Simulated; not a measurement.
Consider SiC.

```xyz
4
Lattice="2.9646 0.0069 -0.1183 1.4763 -2.6818 -0.1400 0.1941 -0.1533 -5.1879" Properties=species:S:1:pos:R:3 pbc="T T T"
Si    1.6747   -1.0363   -5.2587
Si    3.0588   -1.8755   -2.7458
C     1.6081   -0.9874   -3.2957
C     2.9732   -1.7923   -0.7855
```

Space group P1; not relaxed (largest force 1.3 eV/Å); computed pressure about 2 GPa in this cell.

Method: DFT r2SCAN, scalar-relativistic, plane waves, PAW.

### What will maps of the valence pseudo-density and electron localisation function show?

Si–C (1.96 Å): the density is about 0.79 e/Å³ at the midpoint; the ELF peaks at about 0.95 between the atoms: localised, covalent bonding.

### Does the calculation make it a metal, or give it a gap?

It is gapped, with a Kohn–Sham gap of 2.4 eV at the computed k-points, an upper bound to the gap of this method.

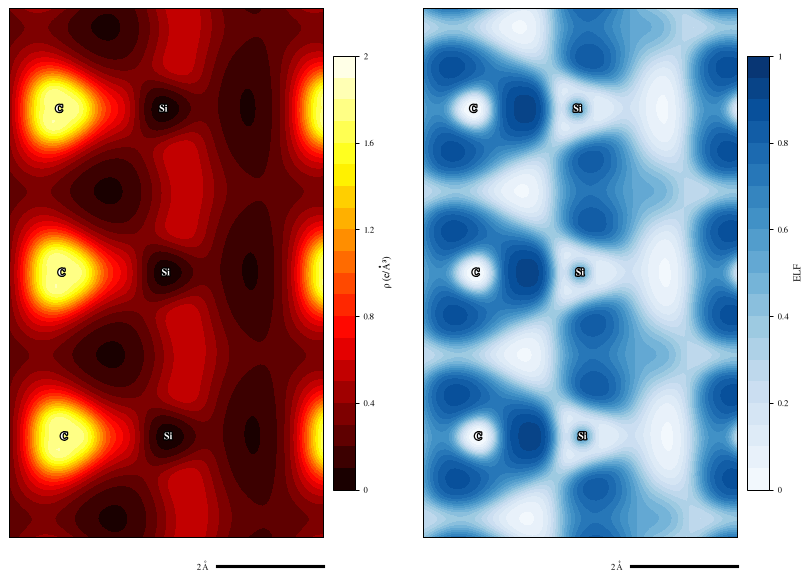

Computed valence pseudo-density and electron localisation function on the (110) plane of the conventional cell, in this order. Atoms just off the plane (Si, 0.8 Å away and C, 0.9 Å away) can leave unmarked features too.

Timing: the r2SCAN single point behind this (4 atoms in its input) needed 86 s of wall time on one thread of Intel Xeon at 2.5 GHz (Skylake/Cascade Lake), with a peak memory of 0.6 GiB. The host was shared, so the time is rough. The program was a development build.
